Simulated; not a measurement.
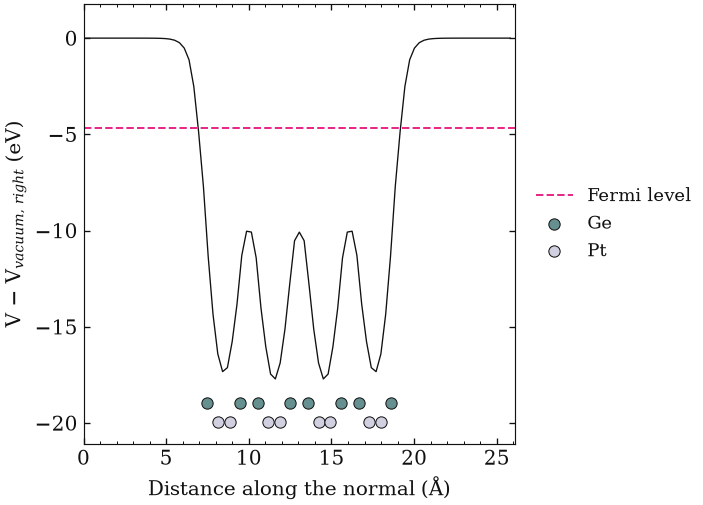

Plane-averaged electrostatic potential energy of an electron across the slab; circles at the bottom mark the heights of the atoms. System: a (001) slab cut from GePt (Pnma), unrelaxed, ended by Ge planes, 16 atoms in the cell. Computed with an electronic-structure code: DFT PBEsol, scalar-relativistic, plane waves, PAW, no spin polarisation, 9×6×1 k mesh, 420 eV cutoff, Gaussian smearing of 0.1 eV.

The work function is 4.65 eV, the same on both faces. The two vacuum levels agree, so the slab has no net dipole along its normal. The outermost atoms are 11.1 Å apart, which leaves 15.0 Å of vacuum in a cell 26.1 Å high.

The atoms aren't at rest in this cell (largest force 1.3 eV/Å), so the relaxed material can differ. Spin-orbit coupling is left out, which matters for Pt.

Timing: the PBEsol single point behind this (16 atoms in its input) took 1.7 min of wall time on 2 threads of Intel Xeon Platinum 8488C (Sapphire Rapids), with a peak memory of 2 GiB. The host was shared, so the time is rough. The program was a development build.
